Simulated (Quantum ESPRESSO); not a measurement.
## Geometry relaxation of NiO (part 2 of 2)

NiO (I4/mmm, 2 atoms in the cell); Kohn-Sham DFT of a periodic cell, PBE, SSSP 1.3 efficiency PBE, spin-polarised (Quantum ESPRESSO 7.5); cutoff 748.31 eV, 9×9×9 k-mesh, fermi-dirac of 0.05 eV, collinear spins. The structure derives from an entry of the Crystallography Open Database.

Geometry of the input (Å; fractional positions):
```
0.0000  2.1122  2.0913
2.1122  0.0000  2.0913
2.1122  2.1122  0.0000
Ni 0.0000  0.0000  0.0000
O  0.5000  0.5000  0.5000
```

What the program printed, continued:
```
     total energy              =    -384.86864163 Ry
     estimated scf accuracy    <       0.00079739 Ry

     total magnetization       =     0.72 Bohr mag/cell
     absolute magnetization    =     0.72 Bohr mag/cell

     iteration #  8     ecut=    55.00 Ry     beta= 0.30
     Davidson diagonalization with overlap
     ethr =  2.52E-06,  avg # of iterations =  1.2

     total energy              =    -384.86753327 Ry
     estimated scf accuracy    <       0.00092293 Ry

     total magnetization       =     0.72 Bohr mag/cell
     absolute magnetization    =     0.72 Bohr mag/cell

     iteration #  9     ecut=    55.00 Ry     beta= 0.30
     Davidson diagonalization with overlap
     ethr =  2.52E-06,  avg # of iterations =  2.1

     total energy              =    -384.87110040 Ry
     estimated scf accuracy    <       0.00864695 Ry

     total magnetization       =     1.11 Bohr mag/cell
     absolute magnetization    =     1.12 Bohr mag/cell

     iteration # 10     ecut=    55.00 Ry     beta= 0.30
     Davidson diagonalization with overlap
     ethr =  2.52E-06,  avg # of iterations =  1.8

     total energy              =    -384.86493052 Ry
     estimated scf accuracy    <       0.00965413 Ry

     total magnetization       =     1.35 Bohr mag/cell
     absolute magnetization    =     1.35 Bohr mag/cell

     iteration # 11     ecut=    55.00 Ry     beta= 0.30
     Davidson diagonalization with overlap
     ethr =  2.52E-06,  avg # of iterations =  2.0

     total energy              =    -384.86872189 Ry
     estimated scf accuracy    <       0.00344118 Ry

     total magnetization       =     0.89 Bohr mag/cell
     absolute magnetization    =     0.89 Bohr mag/cell

     iteration # 12     ecut=    55.00 Ry     beta= 0.30
     Davidson diagonalization with overlap
     ethr =  2.52E-06,  avg # of iterations =  2.0

     total energy              =    -384.87030826 Ry
     estimated scf accuracy    <       0.00138174 Ry

     total magnetization       =     1.16 Bohr mag/cell
     absolute magnetization    =     1.16 Bohr mag/cell

     iteration # 13     ecut=    55.00 Ry     beta= 0.30
     Davidson diagonalization with overlap
     ethr =  2.52E-06,  avg # of iterations =  2.2

     total energy              =    -384.86939941 Ry
     estimated scf accuracy    <       0.00018471 Ry

     total magnetization       =     1.32 Bohr mag/cell
     absolute magnetization    =     1.33 Bohr mag/cell

     iteration # 14     ecut=    55.00 Ry     beta= 0.30
     Davidson diagonalization with overlap
     ethr =  7.70E-07,  avg # of iterations =  2.4

     total energy              =    -384.87153926 Ry
     estimated scf accuracy    <       0.00051428 Ry

     total magnetization       =     1.64 Bohr mag/cell
     absolute magnetization    =     1.65 Bohr mag/cell

     iteration # 15     ecut=    55.00 Ry     beta= 0.30
     Davidson diagonalization with overlap
     ethr =  7.70E-07,  avg # of iterations =  1.9

     total energy              =    -384.87138019 Ry
     estimated scf accuracy    <       0.00049393 Ry

     total magnetization       =     1.71 Bohr mag/cell
     absolute magnetization    =     1.72 Bohr mag/cell

     iteration # 16     ecut=    55.00 Ry     beta= 0.30
     Davidson diagonalization with overlap
     ethr =  7.70E-07,  avg # of iterations =  2.0

     total energy              =    -384.87148084 Ry
     estimated scf accuracy    <       0.00043195 Ry

     total magnetization       =     1.61 Bohr mag/cell
     absolute magnetization    =     1.62 Bohr mag/cell

     iteration # 17     ecut=    55.00 Ry     beta= 0.30
     Davidson diagonalization with overlap
     ethr =  7.70E-07,  avg # of iterations =  1.0

     total energy              =    -384.87135959 Ry
     estimated scf accuracy    <       0.00028392 Ry

     total magnetization       =     1.54 Bohr mag/cell
     absolute magnetization    =     1.55 Bohr mag/cell

     iteration # 18     ecut=    55.00 Ry     beta= 0.30
     Davidson diagonalization with overlap
     ethr =  7.70E-07,  avg # of iterations =  1.0

     total energy              =    -384.87148293 Ry
     estimated scf accuracy    <       0.00012564 Ry

     total magnetization       =     1.47 Bohr mag/cell
     absolute magnetization    =     1.48 Bohr mag/cell

     iteration # 19     ecut=    55.00 Ry     beta= 0.30
     Davidson diagonalization with overlap
     ethr =  5.23E-07,  avg # of iterations =  1.0

     total energy              =    -384.87137725 Ry
     estimated scf accuracy    <       0.00018484 Ry

     total magnetization       =     1.53 Bohr mag/cell
     absolute magnetization    =     1.54 Bohr mag/cell

     iteration # 20     ecut=    55.00 Ry     beta= 0.30
     Davidson diagonalization with overlap
     ethr =  5.23E-07,  avg # of iterations =  1.0

     total energy              =    -384.87148406 Ry
     estimated scf accuracy    <       0.00005854 Ry

     total magnetization       =     1.47 Bohr mag/cell
     absolute magnetization    =     1.48 Bohr mag/cell

     iteration # 21     ecut=    55.00 Ry     beta= 0.30
     Davidson diagonalization with overlap
     ethr =  2.44E-07,  avg # of iterations =  1.2

     total energy              =    -384.87155266 Ry
     estimated scf accuracy    <       0.00007603 Ry

     total magnetization       =     1.52 Bohr mag/cell
     absolute magnetization    =     1.53 Bohr mag/cell

     iteration # 22     ecut=    55.00 Ry     beta= 0.30
     Davidson diagonalization with overlap
     ethr =  2.44E-07,  avg # of iterations =  1.0

     total energy              =    -384.87150552 Ry
     estimated scf accuracy    <       0.00007283 Ry

     total magnetization       =     1.53 Bohr mag/cell
     absolute magnetization    =     1.54 Bohr mag/cell

     iteration # 23     ecut=    55.00 Ry     beta= 0.30
     Davidson diagonalization with overlap
     ethr =  2.44E-07,  avg # of iterations =  1.0

     total energy              =    -384.87143577 Ry
     estimated scf accuracy    <       0.00007497 Ry

     total magnetization       =     1.51 Bohr mag/cell
     absolute magnetization    =     1.52 Bohr mag/cell

     iteration # 24     ecut=    55.00 Ry     beta= 0.30
     Davidson diagonalization with overlap
     ethr =  2.44E-07,  avg # of iterations =  1.1

     total energy              =    -384.87128506 Ry
     estimated scf accuracy    <       0.00008183 Ry

     total magnetization       =     1.47 Bohr mag/cell
     absolute magnetization    =     1.48 Bohr mag/cell

     iteration # 25     ecut=    55.00 Ry     beta= 0.30
     Davidson diagonalization with overlap
     ethr =  2.44E-07,  avg # of iterations =  2.0

     total energy              =    -384.86974316 Ry
     estimated scf accuracy    <       0.00005228 Ry

     total magnetization       =     1.60 Bohr mag/cell
     absolute magnetization    =     1.61 Bohr mag/cell

     iteration # 26     ecut=    55.00 Ry     beta= 0.30
     Davidson diagonalization with overlap
     ethr =  2.18E-07,  avg # of iterations =  3.0

     total energy              =    -384.87021825 Ry
     estimated scf accuracy    <       0.00068331 Ry

     total magnetization       =     1.77 Bohr mag/cell
     absolute magnetization    =     1.79 Bohr mag/cell

     iteration # 27     ecut=    55.00 Ry     beta= 0.30
     Davidson diagonalization with overlap
     ethr =  2.18E-07,  avg # of iterations =  2.9

     total energy              =    -384.87153533 Ry
     estimated scf accuracy    <       0.00005676 Ry

     total magnetization       =     1.58 Bohr mag/cell
     absolute magnetization    =     1.59 Bohr mag/cell

     iteration # 28     ecut=    55.00 Ry     beta= 0.30
     Davidson diagonalization with overlap
     ethr =  2.18E-07,  avg # of iterations =  2.0

     total energy              =    -384.87171203 Ry
     estimated scf accuracy    <       0.00000659 Ry

     total magnetization       =     1.65 Bohr mag/cell
     absolute magnetization    =     1.67 Bohr mag/cell

     iteration # 29     ecut=    55.00 Ry     beta= 0.30
     Davidson diagonalization with overlap
     ethr =  2.74E-08,  avg # of iterations =  1.8

     total energy              =    -384.87170956 Ry
     estimated scf accuracy    <       0.00000136 Ry

     total magnetization       =     1.66 Bohr mag/cell
     absolute magnetization    =     1.68 Bohr mag/cell

     iteration # 30     ecut=    55.00 Ry     beta= 0.30
     Davidson diagonalization with overlap
     ethr =  5.68E-09,  avg # of iterations =  2.1

     total energy              =    -384.87171355 Ry
     estimated scf accuracy    <       0.00000067 Ry

     total magnetization       =     1.68 Bohr mag/cell
     absolute magnetization    =     1.69 Bohr mag/cell

     iteration # 31     ecut=    55.00 Ry     beta= 0.30
     Davidson diagonalization with overlap
     ethr =  2.81E-09,  avg # of iterations =  2.0

     total energy              =    -384.87171502 Ry
     estimated scf accuracy    <       0.00000044 Ry

     total magnetization       =     1.67 Bohr mag/cell
     absolute magnetization    =     1.68 Bohr mag/cell

     iteration # 32     ecut=    55.00 Ry     beta= 0.30
     Davidson diagonalization with overlap
     ethr =  1.83E-09,  avg # of iterations =  2.0

     total energy              =    -384.87171723 Ry
     estimated scf accuracy    <       0.00000025 Ry

     total magnetization       =     1.68 Bohr mag/cell
     absolute magnetization    =     1.69 Bohr mag/cell

     iteration # 33     ecut=    55.00 Ry     beta= 0.30
     Davidson diagonalization with overlap
     ethr =  1.03E-09,  avg # of iterations =  1.7

     total energy              =    -384.87171741 Ry
     estimated scf accuracy    <       0.00000002 Ry

     total magnetization       =     1.67 Bohr mag/cell
     absolute magnetization    =     1.69 Bohr mag/cell

     iteration # 34     ecut=    55.00 Ry     beta= 0.30
     Davidson diagonalization with overlap
     ethr =  8.71E-11,  avg # of iterations =  2.0

     Magnetic moment per site  (integrated on atomic sphere of radius R)
     atom   1 (R=0.290)  charge= 15.6727  magn=  1.3623
     atom   2 (R=0.290)  charge=  5.6582  magn=  0.2665

     End of self-consistent calculation

     Number of k-points >= 100: set verbosity='high' to print the bands.

     the Fermi energy is    13.7467 ev

!    total energy              =    -384.87171745 Ry
     estimated scf accuracy    <          1.4E-10 Ry
     smearing contrib. (-TS)   =      -0.00086895 Ry
     internal energy E=F+TS    =    -384.87084850 Ry

     The total energy is F=E-TS. E is the sum of the following terms:
     one-electron contribution =    -219.54517888 Ry
     hartree contribution      =     124.22801552 Ry
     xc contribution           =     -43.01207651 Ry
     ewald contribution        =    -237.02186921 Ry
     one-center paw contrib.   =      -9.51973943 Ry

     total magnetization       =     1.67 Bohr mag/cell
     absolute magnetization    =     1.69 Bohr mag/cell

     convergence has been achieved in  34 iterations

     Forces acting on atoms (cartesian axes, Ry/au):

     atom    1 type  1   force =     0.00000000    0.00000000    0.00000000
     atom    2 type  2   force =     0.00000000    0.00000000    0.00000000

     Total force =     0.000000     Total SCF correction =     0.000000

     Computing stress (Cartesian axis) and pressure

          total   stress  (Ry/bohr**3)                   (kbar)     P=       -7.13
  -0.00006841  -0.00000000   0.00000000          -10.06       -0.00        0.00
  -0.00000000  -0.00006841   0.00000000           -0.00      -10.06        0.00
   0.00000000   0.00000000  -0.00000863            0.00        0.00       -1.27

     BFGS Geometry Optimization
     Energy error            =      0.0E+00 Ry
     Gradient error          =      0.0E+00 Ry/Bohr

     bfgs converged in   1 scf cycles and   0 bfgs steps
     (criteria: energy <  1.0E-05 Ry, force <  4.0E-04 Ry/Bohr)

     End of BFGS Geometry Optimization

     Final energy             =    -384.8717174494 Ry
Begin final coordinates

ATOMIC_POSITIONS (bohr)
Ni               0.0000000000        0.0000000000        0.0000000000
O                3.9915222379        3.9915222379        3.9520022157
End final coordinates

=------------------------------------------------------------------------------=
   JOB DONE.
=------------------------------------------------------------------------------=
```

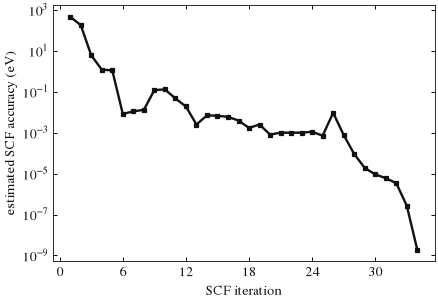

Fig. 1: Convergence of the self-consistent field: estimated SCF accuracy against the iteration. The field takes 34 iterations in all.

The PBE relaxation behind this (2 atoms in its input) took 89 s (wall time) on 2 MPI ranks of Arm Neoverse V1. The command was `OMP_NUM_THREADS=1 mpirun -n 2 pw.x -nk 2 -in pw.in > pw.out`. The host was shared with other jobs, which can slow a run.
